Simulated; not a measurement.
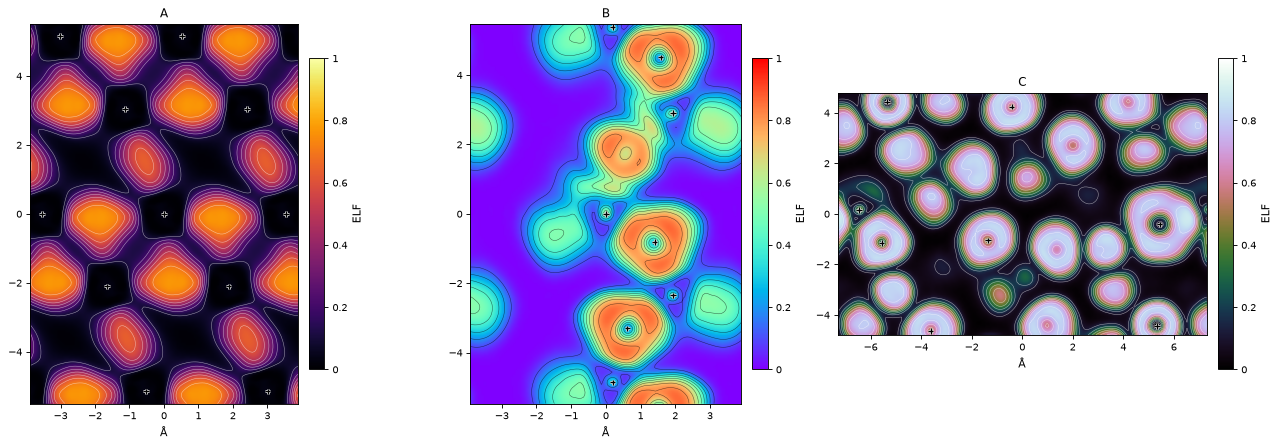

The electron localisation function of 3 systems, each on a plane through atoms (crosses mark nuclei in the plane).

Method: DFT PBE, scalar-relativistic, plane waves, PAW.

System 1: Zr$_{6}$Si$_{6}$SeO$_{23}$ (cell with a defect), the (111) plane of the calculation cell. 

```cif
data_structure
_symmetry_space_group_name_H-M 'P 1'
_symmetry_Int_Tables_number 1
_cell_length_a 6.6775
_cell_length_b 6.6775
_cell_length_c 10.1946
_cell_angle_alpha 109.117
_cell_angle_beta 109.117
_cell_angle_gamma 90.000
_cell_volume 402.87
loop_
_atom_site_label
_atom_site_type_symbol
_atom_site_fract_x
_atom_site_fract_y
_atom_site_fract_z
_atom_site_occupancy
Zr1 Zr 0.00170 0.00694 0.01389 1
Zr2 Zr 0.67128 0.66249 0.32498 1
Zr3 Zr 0.32584 0.33343 0.66687 1
Zr4 Zr 0.75140 0.24981 0.49962 1
Zr5 Zr 0.38914 0.92510 0.85020 1
Zr6 Zr 0.08812 0.58418 0.16837 1
Si1 Si 0.16967 0.16899 0.33799 1
Si2 Si 0.87924 0.81943 0.63886 1
Si3 Si 0.49498 0.49998 0.99996 1
Si4 Si 0.25115 0.75028 0.50056 1
Si5 Si 0.91446 0.41842 0.83684 1
Si6 Si 0.58137 0.08605 0.17209 1
Se1 Se 0.68259 0.88305 0.76610 1
O1 O 0.37868 0.56205 0.12411 1
O2 O 0.03978 0.22617 0.45235 1
O3 O 0.27896 0.99579 0.61453 1
O4 O 0.98291 0.66214 0.95888 1
O5 O 0.63539 0.32809 0.28754 1
O6 O 0.27896 0.61874 0.61453 1
O7 O 0.98291 0.29675 0.95888 1
O8 O 0.63539 0.95945 0.28754 1
O9 O 0.41298 0.22894 0.45788 1
O10 O 0.07965 0.89550 0.79100 1
O11 O 0.74138 0.55794 0.11588 1
O12 O 0.81407 0.57686 0.52926 1
O13 O 0.42749 0.25749 0.88235 1
O14 O 0.10986 0.92503 0.21842 1
O15 O 0.39104 0.69513 0.39025 1
O16 O 0.03443 0.35716 0.71432 1
O17 O 0.70592 0.02755 0.05510 1
O18 O 0.01255 0.68436 0.36872 1
O19 O 0.67009 0.35781 0.71562 1
O20 O 0.33521 0.02825 0.05649 1
O21 O 0.10986 0.29339 0.21842 1
O22 O 0.81407 0.95241 0.52926 1
O23 O 0.42749 0.62486 0.88235 1
```

System 2: Si$_{8}$O$_{15}$F (cell with a defect), the (101̄) plane of the calculation cell. Spin-polarised.

```
Si F O
1.0
     5.02630   -5.02630    0.00000
    -5.02630   -5.02630    0.00000
     0.00000    0.00000   -7.37173
Si F O
8 1 15
Direct
  0.50470 0.50295 0.00798
  0.01875 0.50484 0.52243
  0.99163 0.99244 0.98519
  0.49607 0.00647 0.49920
  0.74516 0.23125 0.22757
  0.25756 0.25837 0.76481
  0.24353 0.75393 0.25080
  0.74705 0.74530 0.74202
  0.94205 0.30795 0.37500
  0.42970 0.31852 0.89796
  0.41096 0.83904 0.37500
  0.93148 0.82030 0.85204
  0.79659 0.06229 0.08393
  0.33155 0.09995 0.62282
  0.33076 0.58631 0.12665
  0.82107 0.57067 0.61613
  0.67933 0.42893 0.13387
  0.18771 0.45341 0.66607
  0.15005 0.91845 0.12718
  0.66369 0.91924 0.62335
  0.57956 0.17065 0.36790
  0.08035 0.16965 0.87500
  0.07935 0.67044 0.38210
  0.58136 0.66864 0.87500
```

System 3: Al$_{2}$O$_{3}$, the (11̄0) plane of the calculation cell. Space group R-3c; a cell that goes back to a database of computed crystals (as listed there, or changed since), not necessarily the ambient phase.

```
Al O
1.0
     4.80860    2.77625   -4.37491
     0.00000   -5.55249   -4.37491
    -4.80860    2.77625   -4.37491
Al O
16 24
Direct
  0.85213 0.35213 0.35213
  0.35213 0.35213 0.85213
  0.35213 0.85213 0.35213
  0.85213 0.85213 0.85213
  0.64787 0.14787 0.14787
  0.14787 0.14787 0.64787
  0.14787 0.64787 0.14787
  0.64787 0.64787 0.64787
  0.35213 0.85213 0.85213
  0.85213 0.85213 0.35213
  0.85213 0.35213 0.85213
  0.35213 0.35213 0.35213
  0.14787 0.64787 0.64787
  0.64787 0.64787 0.14787
  0.64787 0.14787 0.64787
  0.14787 0.14787 0.14787
  0.59692 0.75000 0.90308
  0.09692 0.75000 0.40308
  0.09692 0.25000 0.90308
  0.59692 0.25000 0.40308
  0.59692 0.90308 0.25000
  0.09692 0.90308 0.75000
  0.09692 0.40308 0.25000
  0.59692 0.40308 0.75000
  0.40308 0.09692 0.75000
  0.90308 0.09692 0.25000
  0.90308 0.59692 0.75000
  0.40308 0.59692 0.25000
  0.25000 0.90308 0.09692
  0.75000 0.90308 0.59692
  0.75000 0.40308 0.09692
  0.25000 0.40308 0.59692
  0.75000 0.09692 0.90308
  0.25000 0.09692 0.40308
  0.25000 0.59692 0.90308
  0.75000 0.59692 0.40308
  0.40308 0.25000 0.09692
  0.90308 0.25000 0.59692
  0.90308 0.75000 0.09692
  0.40308 0.75000 0.59692
```

### Match each panel to its system.

Panel A is system 3, Al$_{2}$O$_{3}$: the plane holds Al. Panel B is system 2, Si$_{8}$O$_{15}$F: the plane holds Si and O. Si–O (1.63 Å): the ELF peaks at about 0.85 between the atoms: a polar covalent bond. Panel C is system 1, Zr$_{6}$Si$_{6}$SeO$_{23}$: the plane holds Zr, Si, Se and O. Si–O (1.60 Å): the ELF peaks at about 0.85 between the atoms, as expected for a polar covalent bond.

Wall time of the runs: PBE single point (40 atoms), 2.6 s on 8 threads of Arm Neoverse V2; PBE relaxation (2 runs, 24 to 36 atoms), 48 to 52 s each on 8 threads of Arm Neoverse V1. Launch command: `dft run input.yaml --threads 8 --pin off --max-ram 16384MiB --backend cpu --events-out ev --progress --plain --runs-dir out`. This isn't a like-for-like benchmark. The hosts were shared, and the program was a development build.
